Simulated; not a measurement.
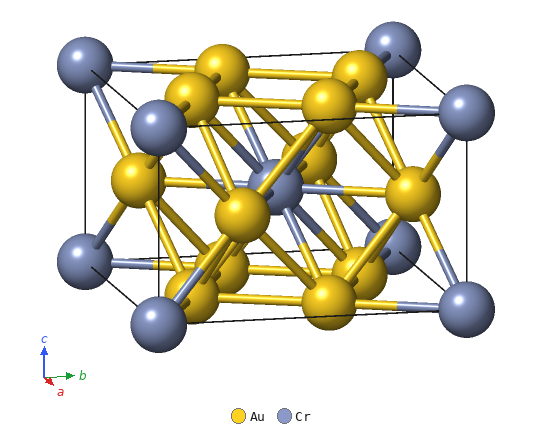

The image is a ball-and-stick drawing of a crystal, viewed slightly off an axis. The wireframe shows the conventional unit cell.

CrAu4, space group I4/m (No. 87), a = 6.492 Å, b = 6.492 Å, c = 4.121 Å, α = 90.00°, β = 90.00°, γ = 90.00°. The model was built from a structure listed in the Materials Project. Earlier steps of the study, as a rule a relaxation of our own, may have changed the cell and positions, so they can lie some per cent off the listed ones. It was run through an electronic-structure code as a DFT input.

This one geometry was computed with an electronic-structure code (DFT, plane waves, PAW) at three levels of theory: PBE, PBEsol and LDA.

Q: Which level gives the highest pressure at this volume, and what does that say about its equilibrium volume?

A: Highest: PBE (0.0 GPa), which points to the largest equilibrium volume. Lowest, with the smallest volume: LDA (-12.3 GPa). Levels within 0.5 GPa of each other can't be told apart.

Q: How does the band gap change with the level of theory?

A: All levels give a metal.

Q: Collect the results in a table.

A:
| level | cutoff (eV) | k-mesh of the run's cell | gap (eV) | pressure (GPa) | absolute moment (μB/atom) |
| --- | --- | --- | --- | --- | --- |
| PBE | 420 | 8×8×4 | metal | 0.0 | 0.83 |
| PBEsol | 420 | 8×8×4 | metal | -7.6 | 0.82 |
| LDA | 420 | 8×8×4 | metal | -12.3 | 0.80 |

Gaps are taken on the k-mesh or band path of each run.

Time and hardware: 3 timed runs behind this (inputs of 10 atoms) took 36 s to 3.3 min of wall time each, on 4 threads of Arm Neoverse V2. For example: LDA single point, 36 s; PBEsol single point, 38 s. Launch command: `dft run input.yaml --threads 4 --pin off --max-ram 7168MiB --backend cpu --events-out ev --progress --plain --runs-dir out`. Each time covers all that its run computed. The hosts were shared with other jobs. The program was a development build.
